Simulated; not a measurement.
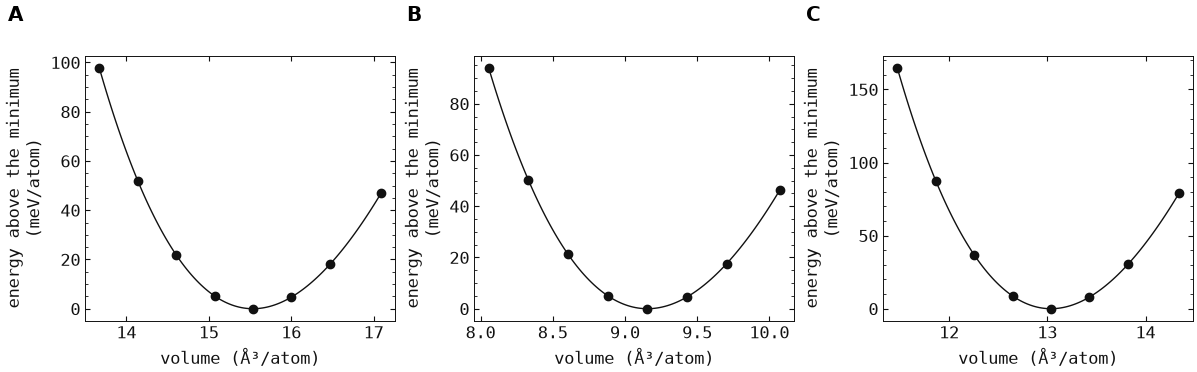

Each panel shows the energy above the minimum against volume for one of these solids: B₆As, R-3m (No. 166); Hf₃N₄, Fd-3m (No. 227); Ti₅Al₁₁, P4mm (No. 99).

How it was computed, with an electronic-structure code: third-order Birch-Murnaghan fit to density functional energies at scaled volumes of the given relaxed cell, shape and atoms relaxed at each volume (as far as symmetry leaves them free); energies count from the fitted minimum; plane waves with PAW datasets, Γ-centred k mesh. Level: PBEsol, no spin polarisation.

Q: Which panel belongs to which solid?

A: A is Ti₅Al₁₁ (energy above the minimum from 0.0 meV/atom to 97.7 meV/atom, V0 15.54 Å³/atom, B0 113 GPa); B is B₆As (energy above the minimum from 0.0 meV/atom to 93.9 meV/atom, V0 9.155 Å³/atom, B0 187 GPa); C is Hf₃N₄ (energy above the minimum from 0.0 meV/atom to 164.5 meV/atom, V0 13.04 Å³/atom, B0 227 GPa).

For Hf₃N₄, limits of the calculation: a crossing between the sampled k points may be missed.

Cost: 24 of the runs behind this (inputs of 14 to 16 atoms) took 6.2 s to 2 min of wall time each (median 16 s), on 4 threads of Intel Xeon 6985P-C (Granite Rapids) or virtual AMD Turin (Zen 5). The hosts were shared with other jobs. The program was a development build.
